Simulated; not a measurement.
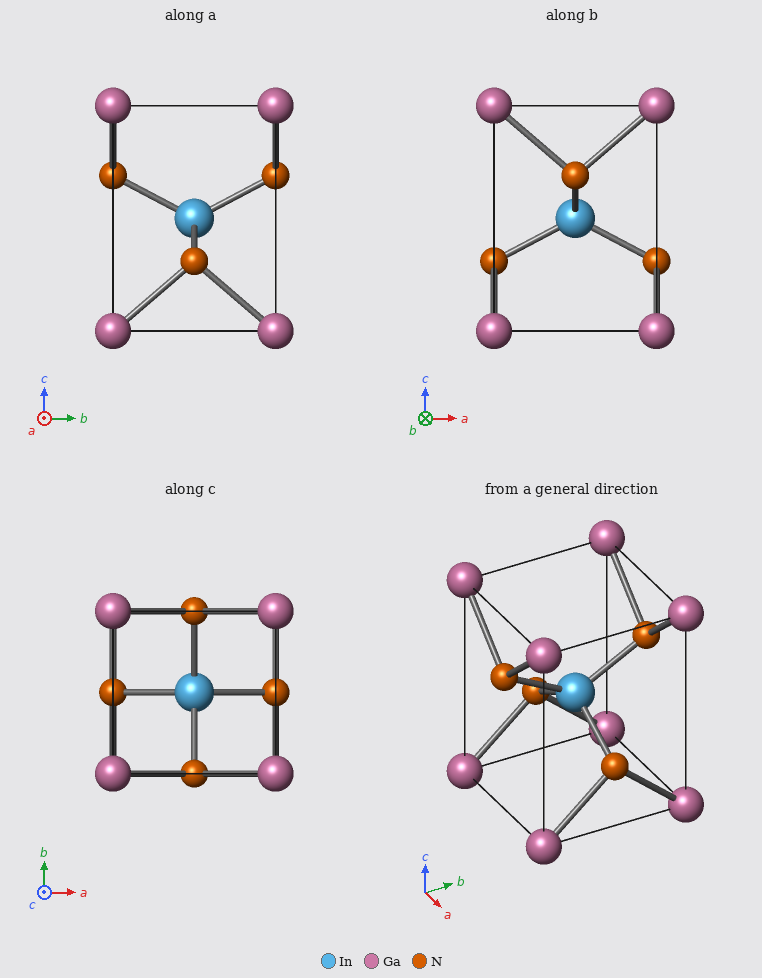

A ball-and-stick rendering, viewed along the a axis, along the b axis, along the c axis and from a general direction. The wireframe shows the conventional unit cell.

Sticks mark Ga–N up to 2.51 Å, In–N up to 2.28 Å (cut-off distances).

Q: Read off the composition.

A: InGaN$_{2}$. The cell holds 1 In, 1 Ga, 2 N, counting shared atoms by their share.

Q: What are the crystal system and the lattice centring?

A: Primitive tetragonal.

Q: What space-group symmetry does the structure have?

A: P-4m2 (No. 115), with In on 1c, Ga on 1a and N on 2g.

Q: Describe the environment of the In atoms.

A: Each In has four N in a distorted tetrahedral arrangement.

Q: What is the topology of the bonding, in broad terms?

A: The bonds build a three-dimensional framework.

It goes back to a structure listed in the Materials Project, with elements exchanged, so it need not be a known form of the compound. The cell was then strained or its atoms displaced on purpose. The program was used for an electronic-structure calculation on it.

At this level of theory the cell isn't at rest (compressed, at 82 GPa and force components up to 11.7 eV/Å), so its distances can differ from those at equilibrium, the more so the softer the solid.

The PBE single point behind this (4 atoms in its input) took 28 s of wall time on one thread (processor not recorded). Command: `dft run input.yaml --threads 1 --pin off --max-ram 1331MiB --backend cpu --events-out ev --progress --plain --runs-dir out`. The program was a development build.
